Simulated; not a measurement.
## Geometry relaxation of Rh

Rh (1 atom in the cell), computed with DFT PBE, scalar-relativistic, plane waves, PAW, no spin polarisation.

The structure derives from a Materials Project entry. It belongs to a series of runs on one base structure; here: 2 of 2 H taken out, relaxed. Figures and captions count atoms from 1; the log counts them from 0 in places.

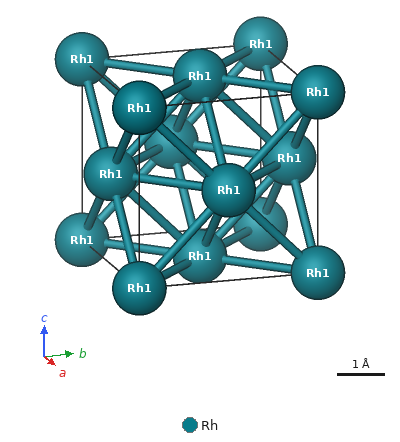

Figure 1. The starting structure (ball-and-stick view of the cell 4 times as large as that of the calculation, set on its symmetry axes, seen slightly off an axis; atoms are numbered from 1 in the order of the input).

Input file:
```yaml
crystal:
  lattice:
    - [0.0, 2.0198104272, 2.0198104272]
    - [2.0198104272, 0.0, 2.0198104272]
    - [2.0198104272, 2.0198104272, 0.0]
  atoms:
    - { symbol: Rh, position: [0.0, 0.0, 0.0] }
basis:
  ecutwfc: 420
kpoints:
  mp_grid: { grid: [8, 8, 8] }
hamiltonian:
  xc: pbe
scf:
  occupations: { method: gaussian, width: 0.1 }
output:
  forces: true
  stress: true
  eigenvalues: true
relax:
  adjacent_minimum: "off"
  f_tol: 0.0325
  max_steps: 70
  cell: { stress_tol: 0.24 }
```

Hardware: 2 threads of Arm Neoverse V2, 24 GiB of memory available, shared host.

Launch command:
```bash
dft run input.yaml --threads 2 --pin off --max-ram 5120MiB --backend cpu --events-out ev --progress --plain --runs-dir out
```

Output:
```
Engine: dft, aarch64-unknown-linux-gnu
Pseudopotentials: kind: paw
Pseudopotential: Rh, paw, valence charge 17, recommended cutoff 420 eV (normal), Rh.paw
Functional definition: PBE
  parameter kappa = 0.804
  parameter beta = 0.06672455060314922
  exchange = pbe_x(kappa = kappa, mu = beta*pi^2/3)
  correlation = pbe_c(beta = beta)
Crystal: 1 atoms, lattice volume = 16.480 Å³
Basis set: ecut = 420 eV, 331 PW (Γ), exchange–correlation on 40×40×40 points (8 copies of the dense FFT grid, shifted against one another)
Bands: 13, of which v1, the nominal top of the filled ones, is band 9 counted from 1 (8 counted from 0)
Symmetry: 48 space group operations
Space group: Fm-3m (ITA 225), of the structure as read, at distance tolerance 2.5e-5 Å
k-points: 29 of 512
Non-local potential: Rh, projectors of the file, l = 0: 3, l = 1: 2, l = 2: 2, l = 3: 1
PAW form: soft (Blöchl's): semilocal exchange-correlation on the pseudo side does not see the compensation charge
PAW one-centre angular grid: Rh, 590 points (default); XC on 64 Gauss nodes
Initial density: superposition of atomic densities (neutral atoms: chi_scale 0, normalization atom), corrected by the library's trained network
Initial wavefunctions: pseudopotential atomic-orbital guess
Functional: x = pbe(κ = 0.804, μ = 0.2195149727645171), c = pbe(β = 0.06672455060314922)
SCF iter   1: F=—  HF=-6402.630736 eV  |F-HF|=—  |Δ(HF+E_count)|=         —  Δρ=8.07e-3  dr2=1.63e-3  ethr=1.77e-3  ⟨swp⟩=4.9  Hψ=2030  notcnv=0
preconditioner: auto → none  [metal: Δε(μ)=0.061 eV  Ē_g=12.180 eV  σ=0.100 eV  W_gap=0.33  n_scr=8 (ndim 8)  ℏωp=27.4 eV  f_vac=0.000  D(μ)=2.73/eV (n_scr^D=58)  sad-step TF]
SCF iter   2: F=—  HF=-6402.630289 eV  |F-HF|=—  |Δ(HF+E_count)|=   4.48e-4  Δρ=4.11e-3  dr2=3.95e-4  ethr=9.59e-6  ⟨swp⟩=2.2  Hψ=717  notcnv=0
SCF iter   3: F=—  HF=-6402.630262 eV  |F-HF|=—  |Δ(HF+E_count)|=   2.68e-5  Δρ=7.50e-4  dr2=8.93e-5  ethr=2.32e-6  ⟨swp⟩=2.0  Hψ=609  notcnv=0
SCF iter   4: F=—  HF=-6402.630237 eV  |F-HF|=—  |Δ(HF+E_count)|=   2.45e-5  Δρ=1.55e-4  dr2=7.77e-7  ethr=5.25e-7  ⟨swp⟩=2.3  Hψ=543  notcnv=0
SCF iter   5: F=—  HF=-6402.630238 eV  |F-HF|=—  |Δ(HF+E_count)|=   8.08e-7  Δρ=3.33e-5  dr2=1.77e-7  ethr=4.57e-9  ⟨swp⟩=2.2  Hψ=590  notcnv=0
SCF iter   6: F=-6402.630238 eV  HF=-6402.630238 eV  |F-HF|=1.06e-9  |Δ(HF+E_count)|=   4.94e-8  Δρ=7.13e-6  dr2=5.39e-9  ethr=5.88e-10  ⟨swp⟩=4.3  Hψ=1149  notcnv=0
SCF 1 converged in 6 iterations: F = -6402.630238 eV  dr2 = 5.39e-9
  greatest PAW one-centre occupation: 1.000 electrons in one spin orbital (limit 2), on the Rh atom at site 0 (counted from 0), in its partial waves of l = 0
relax step   1: F+E_penalty+E_count = -6402.63023800 eV  Δ(F+E_penalty+E_count) = +0.000e0 eV  max|allowed force component| = 0.000e0 eV/Å  Δτ_max = 0.0000 Å  P = -26.446 GPa  Ω = 16.480 Å³  (6 SCF iters, dr2 threshold 1.00e-7 eV, accepted)
Crystal: 1 atoms, lattice volume = 14.186 Å³
Basis set: ecut = 420 eV, 283 PW (Γ), exchange–correlation on 40×40×40 points (8 copies of the dense FFT grid, shifted against one another)
Initial density: handed on by an earlier stage of this run
Initial wavefunctions: those handed on with the density
iter 1 solved again at ethr=1.90e-4 eV; its pass at ethr=3.10e-3 eV (dr2=3.23e-2 eV) is discarded
SCF iter   1: F=—  HF=-6402.871937 eV  |F-HF|=—  |Δ(HF+E_count)|=         —  Δρ=1.59e-2  dr2=3.26e-2  ethr=1.90e-4  ⟨swp⟩=1.0  Hψ=2646  notcnv=0
preconditioner: auto → none  [metal: Δε(μ)=0.083 eV  Ē_g=13.654 eV  σ=0.100 eV  W_gap=0.43  n_scr=0 (ndim 8)  ℏωp=29.6 eV  f_vac=0.000  D(μ)=1.98/eV (n_scr^D=26)]
SCF iter   2: F=—  HF=-6402.864515 eV  |F-HF|=—  |Δ(HF+E_count)|=   7.42e-3  Δρ=7.24e-3  dr2=3.39e-3  ethr=1.90e-4  ⟨swp⟩=2.3  Hψ=670  notcnv=0
SCF iter   3: F=—  HF=-6402.863719 eV  |F-HF|=—  |Δ(HF+E_count)|=   7.96e-4  Δρ=2.91e-3  dr2=3.66e-4  ethr=2.00e-5  ⟨swp⟩=2.6  Hψ=609  notcnv=0
SCF iter   4: F=—  HF=-6402.863778 eV  |F-HF|=—  |Δ(HF+E_count)|=   5.94e-5  Δρ=2.18e-4  dr2=1.59e-6  ethr=2.15e-6  ⟨swp⟩=1.1  Hψ=386  notcnv=0
SCF iter   5: F=—  HF=-6402.863780 eV  |F-HF|=—  |Δ(HF+E_count)|=   1.84e-6  Δρ=3.36e-5  dr2=2.98e-8  ethr=5.88e-10  ⟨swp⟩=6.7  Hψ=1971  notcnv=0
SCF iter   6: F=-6402.863780 eV  HF=-6402.863780 eV  |F-HF|=4.14e-10  |Δ(HF+E_count)|=   7.88e-9  Δρ=3.93e-6  dr2=7.34e-10  ethr=1.75e-10  ⟨swp⟩=2.0  Hψ=1229  notcnv=0
SCF 2 converged in 6 iterations: F = -6402.863780 eV  dr2 = 7.34e-10
relax step   2: F+E_penalty+E_count = -6402.86378010 eV  Δ(F+E_penalty+E_count) = -2.335e-1 eV  max|allowed force component| = 0.000e0 eV/Å  Δτ_max = 0.0000 Å  P = -1.722 GPa  Ω = 14.186 Å³  energy of the carried Pulay correction = +1.188e-3 eV  (6 SCF iters, dr2 threshold 1.00e-7 eV, accepted)
Crystal: 1 atoms, lattice volume = 14.049 Å³
iter 1 solved again at ethr=5.99e-7 eV; its pass at ethr=3.10e-3 eV (dr2=1.02e-4 eV) is discarded
SCF iter   1: F=—  HF=-6402.864318 eV  |F-HF|=—  |Δ(HF+E_count)|=         —  Δρ=9.24e-4  dr2=1.03e-4  ethr=5.99e-7  ⟨swp⟩=2.0  Hψ=2505  notcnv=0
preconditioner: auto → none  [metal: Δε(μ)=0.086 eV  Ē_g=13.798 eV  σ=0.100 eV  W_gap=0.44  n_scr=0 (ndim 8)  ℏωp=29.7 eV  f_vac=0.000  D(μ)=2.01/eV (n_scr^D=26)]
SCF iter   2: F=—  HF=-6402.864298 eV  |F-HF|=—  |Δ(HF+E_count)|=   2.01e-5  Δρ=4.43e-4  dr2=1.15e-5  ethr=5.99e-7  ⟨swp⟩=2.2  Hψ=536  notcnv=0
SCF iter   3: F=—  HF=-6402.864298 eV  |F-HF|=—  |Δ(HF+E_count)|=   7.34e-7  Δρ=1.88e-4  dr2=1.55e-6  ethr=6.74e-8  ⟨swp⟩=2.6  Hψ=570  notcnv=0
SCF iter   4: F=-6402.864298 eV  HF=-6402.864298 eV  |F-HF|=1.02e-8  |Δ(HF+E_count)|=   4.46e-7  Δρ=1.88e-5  dr2=1.12e-8  ethr=5.88e-10  ⟨swp⟩=3.0  Hψ=1374  notcnv=0
SCF 3 converged in 4 iterations: F = -6402.864298 eV  dr2 = 1.12e-8
relax step   3: F+E_penalty+E_count = -6402.86429799 eV  Δ(F+E_penalty+E_count) = -5.179e-4 eV  max|allowed force component| = 0.000e0 eV/Å  Δτ_max = 0.0000 Å  P = +0.707 GPa  Ω = 14.049 Å³  energy of the carried Pulay correction = +1.265e-3 eV  (4 SCF iters, dr2 threshold 1.00e-7 eV, accepted)
Crystal: 1 atoms, lattice volume = 14.089 Å³
iter 1 solved again at ethr=4.57e-8 eV; its pass at ethr=3.10e-3 eV (dr2=7.78e-6 eV) is discarded
SCF iter   1: F=—  HF=-6402.864364 eV  |F-HF|=—  |Δ(HF+E_count)|=         —  Δρ=2.59e-4  dr2=8.43e-6  ethr=4.57e-8  ⟨swp⟩=2.0  Hψ=2435  notcnv=0
preconditioner: auto → none  [metal: Δε(μ)=0.086 eV  Ē_g=13.771 eV  σ=0.100 eV  W_gap=0.44  n_scr=0 (ndim 8)  ℏωp=29.7 eV  f_vac=0.000  D(μ)=2.03/eV (n_scr^D=26)]
SCF iter   2: F=—  HF=-6402.864361 eV  |F-HF|=—  |Δ(HF+E_count)|=   2.30e-6  Δρ=1.22e-4  dr2=9.16e-7  ethr=4.57e-8  ⟨swp⟩=2.3  Hψ=548  notcnv=0
SCF iter   3: F=—  HF=-6402.864361 eV  |F-HF|=—  |Δ(HF+E_count)|=   1.92e-7  Δρ=5.01e-5  dr2=1.12e-7  ethr=5.88e-10  ⟨swp⟩=5.0  Hψ=1816  notcnv=0
SCF iter   4: F=-6402.864361 eV  HF=-6402.864361 eV  |F-HF|=5.71e-10  |Δ(HF+E_count)|=   2.45e-8  Δρ=4.46e-6  dr2=6.76e-10  ethr=5.88e-10  ⟨swp⟩=3.1  Hψ=996  notcnv=0
SCF 4 converged in 4 iterations: F = -6402.864361 eV  dr2 = 6.76e-10
relax step   4: F+E_penalty+E_count = -6402.86436113 eV  Δ(F+E_penalty+E_count) = -6.314e-5 eV  max|allowed force component| = 0.000e0 eV/Å  Δτ_max = 0.0000 Å  P = -0.010 GPa  Ω = 14.089 Å³  energy of the carried Pulay correction = +1.243e-3 eV  (4 SCF iters, dr2 threshold 1.00e-7 eV, accepted)
Initial wavefunctions: pseudopotential atomic-orbital guess (no wavefunctions were taken with the density)
iter 1 solved again at ethr=1.04e-7 eV; its pass at ethr=3.10e-3 eV (dr2=1.76e-5 eV) is discarded
SCF iter   1: F=—  HF=-6402.862885 eV  |F-HF|=—  |Δ(HF+E_count)|=         —  Δρ=4.99e-4  dr2=5.54e-6  ethr=1.04e-7  ⟨swp⟩=2.8  Hψ=3003  notcnv=0
preconditioner: auto → none  [metal: Δε(μ)=0.086 eV  Ē_g=13.770 eV  σ=0.100 eV  W_gap=0.44  n_scr=0 (ndim 8)  ℏωp=29.7 eV  f_vac=0.000  D(μ)=2.03/eV (n_scr^D=26)]
SCF iter   2: F=—  HF=-6402.862890 eV  |F-HF|=—  |Δ(HF+E_count)|=   4.60e-6  Δρ=2.26e-4  dr2=1.07e-6  ethr=3.26e-8  ⟨swp⟩=2.8  Hψ=618  notcnv=0
SCF iter   3: F=—  HF=-6402.862884 eV  |F-HF|=—  |Δ(HF+E_count)|=   5.81e-6  Δρ=6.90e-5  dr2=2.21e-7  ethr=6.30e-9  ⟨swp⟩=2.3  Hψ=552  notcnv=0
SCF iter   4: F=—  HF=-6402.862884 eV  |F-HF|=—  |Δ(HF+E_count)|=   5.83e-8  Δρ=1.38e-5  dr2=4.78e-9  ethr=1.30e-9  ⟨swp⟩=2.2  Hψ=614  notcnv=0
SCF iter   5: F=-6402.862884 eV  HF=-6402.862884 eV  |F-HF|=7.28e-12  |Δ(HF+E_count)|=   9.17e-9  Δρ=4.76e-7  dr2=6.22e-12  ethr=1.36e-12  ⟨swp⟩=3.0  Hψ=1466  notcnv=0
SCF 5 converged in 5 iterations: F = -6402.862884 eV  dr2 = 6.22e-12
relax step   5: F+E_penalty+E_count = -6402.86288402 eV  Δ(F+E_penalty+E_count) = +1.477e-3 eV  max|allowed force component| = 0.000e0 eV/Å  Δτ_max = 0.0000 Å  P = +0.011 GPa  Ω = 14.089 Å³  stress off target by 1.11e-2 GPa  SCF on the basis re-selected at this cell (its energy is not comparable with the rows above)  (5 SCF iters)
```

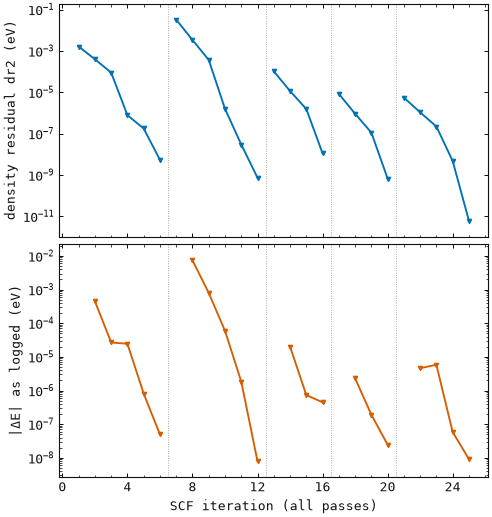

Figure 2. Convergence of the self-consistent field: density residual dr2 and size of the energy change against the SCF iteration. The dotted lines part the SCF passes of the relaxation: geometry steps, rejected trials and re-solves on a re-selected basis. The 5 passes take 4 to 6 iterations each, 25 in all.

```
basis re-selected at this cell: Δ(F+E_penalty+E_count) = +1.477e-3 eV, ΔP = +0.021 GPa vs the last step (what re-selecting the basis moved, of the pressure what is left beyond the Pulay correction that the steps carried, after the strain that the cell walked since its last selection, with what the two solves' SCF thresholds leave and, on support functions, any second-order correction that the steps lacked; it is no measure of the basis error at this ecutwfc). This SCF's stress stands 1.11e-2 GPa from its target on what of the cell is left free (relax.cell.stress_tol is 2.40e-1 GPa) and its largest allowed force component is 0.00e0 eV/Å (relax.f_tol is 3.25e-2 eV/Å): within both
SCF converged after 5 iterations
Free energy (F): -6402.862884 eV
Harris-Foulkes:  -6402.862884 eV  (|F-HF|=7.28e-12)
Internal energy: -6402.852738 eV  (E = F + TS)
E sigma→0 (E₀):  -6402.857811 eV
Entropy (-TS):   -0.010146 eV (-10.146 meV/atom)
Fermi energy:    21.735318 eV
--- Per-component energies (eV) ---
  E_band       = -94.973824
  E_kinetic    = 572.934230
  E_local      = -1593.948861  (includes V_loc(G=0)·N_el)
  E_nonlocal   = 354.744575
  E_hartree    = 560.404411
  E_xc         = -221.731122
  E_vxc        = -278.338756  (∫ρ·V_xc dr)
  E_paw        = -3586.962481  (= ΣΔE_a)
  E_vpaw       = -271.174711  (= ΣTr[D̂ρ^β])
  E_aug_tail   = 0.000841  (compensation charges beyond the density's cutoff)
  E_ewald      = -2488.294329
  E_smearing   = -0.010146  (= −TS)
  E_closure    = 0.000000  (closes the sum)
  Σ components = -6402.862884   (vs F -6402.862884, Δ=0.00e0)
--- Forces (eV/Å), atoms counted from 1 ---
  atom   1  Rh    -0.00000000    -0.00000000     0.00000000
  max |Σ_I F_I| component: 9.04e-32 eV/Å
--- Stress (GPa, compression-positive) ---
        0.011073      -0.000000      -0.000000
       -0.000000       0.011073      -0.000000
       -0.000000      -0.000000       0.011073
  P = ⅓ Tr σ = 0.0111 GPa (0.111 kbar)
--- Band table (eV; the first three rows and the last of 29) ---
  k-point 0: bands = ["-57.0703", "-24.5715", "-24.5715", "-24.5715", "13.9159", "18.7518", "18.7518", "18.7518", "20.7681", "20.7681", "37.5155", "42.7335", "42.7335"]
  k-point 1: bands = ["-57.0554", "-24.6731", "-24.5854", "-24.5854", "14.5058", "18.5275", "18.9600", "18.9600", "20.6743", "20.6743", "38.2772", "40.3063", "43.5816"]
  k-point 2: bands = ["-57.0196", "-24.9145", "-24.6187", "-24.6187", "15.6894", "18.6197", "19.1031", "19.1031", "20.9290", "20.9290", "36.5641", "38.9982", "45.5686"]
  k-point 28: bands = ["-56.9349", "-25.0161", "-25.0161", "-24.8269", "16.8823", "18.0475", "18.0475", "20.5710", "22.6724", "31.1509", "31.1509", "32.7096", "34.1331"]
--- Relaxed structure (4 steps of the walk, 4 accepted, 1 SCFs on fresh bases) ---
  F+E_penalty+E_count = -6402.86288402 eV   max|allowed force component| = 0.000e0 eV/Å   (the final SCF, on the basis selected at the relaxed cell)
  cell:  # Å, volume = 14.0888 Å³
    - [-9.713052937707218e-34, 1.9169649705910659, 1.9169649705910659]
    - [1.9169649705910659, 3.2348646079935823e-34, 1.9169649705910659]
    - [1.9169649705910659, 1.9169649705910659, 2.313866161149198e-33]
  atoms:
    - { symbol: Rh, position: [0.0, 0.0, 0.0] }
```

Trajectory as extended XYZ (Å, eV, eV/Å), 5 frames, from step=1 to step=5:
```
1
Lattice="0.0000 2.0198 2.0198 2.0198 0.0000 2.0198 2.0198 2.0198 0.0000" Properties=species:S:1:pos:R:3:forces:R:3 step=1 energy=-6402.63024 pressure_GPa=-26.45
Rh    0.0000    0.0000    0.0000    0.0000   0.0000   0.0000
1
Lattice="0.0000 1.9213 1.9213 1.9213 0.0000 1.9213 1.9213 1.9213 0.0000" Properties=species:S:1:pos:R:3:forces:R:3 step=2 energy=-6402.86378 pressure_GPa=-1.72
Rh    0.0000    0.0000    0.0000    0.0000   0.0000   0.0000
1
Lattice="0.0000 1.9152 1.9152 1.9152 0.0000 1.9152 1.9152 1.9152 0.0000" Properties=species:S:1:pos:R:3:forces:R:3 step=3 energy=-6402.86430 pressure_GPa=0.71
Rh    0.0000    0.0000    0.0000    0.0000   0.0000   0.0000
1
Lattice="0.0000 1.9170 1.9170 1.9170 0.0000 1.9170 1.9170 1.9170 0.0000" Properties=species:S:1:pos:R:3:forces:R:3 step=4 energy=-6402.86436 pressure_GPa=-0.01
Rh    0.0000    0.0000    0.0000    0.0000   0.0000   0.0000
1
Lattice="0.0000 1.9170 1.9170 1.9170 0.0000 1.9170 1.9170 1.9170 0.0000" Properties=species:S:1:pos:R:3:forces:R:3 step=5 energy=-6402.86288 pressure_GPa=0.01
Rh    0.0000    0.0000    0.0000    0.0000   0.0000   0.0000
```

Key numbers:

| quantity | value |
| --- | --- |
| outcome | converged |
| space group (tolerance 0.01 Å) | Fm-3m (225) |
| electrons treated | 17 |
| free energy | −6402.8629 eV |
| Fermi energy | 21.735 eV |
| gap on the k-point mesh | none (metallic) |
| pressure | 0.01 GPa |
| final volume | 14.09 Å³ |
| largest force (length of the vector) at the end | under 0.001 eV/Å |
| final cell | a = 2.711 Å, b = 2.711 Å, c = 2.711 Å, α = 60.00°, β = 60.00°, γ = 60.00° |
| wall time | 1.3 s (CPU time 2.2 s) |
| peak memory | 0.26 GiB |
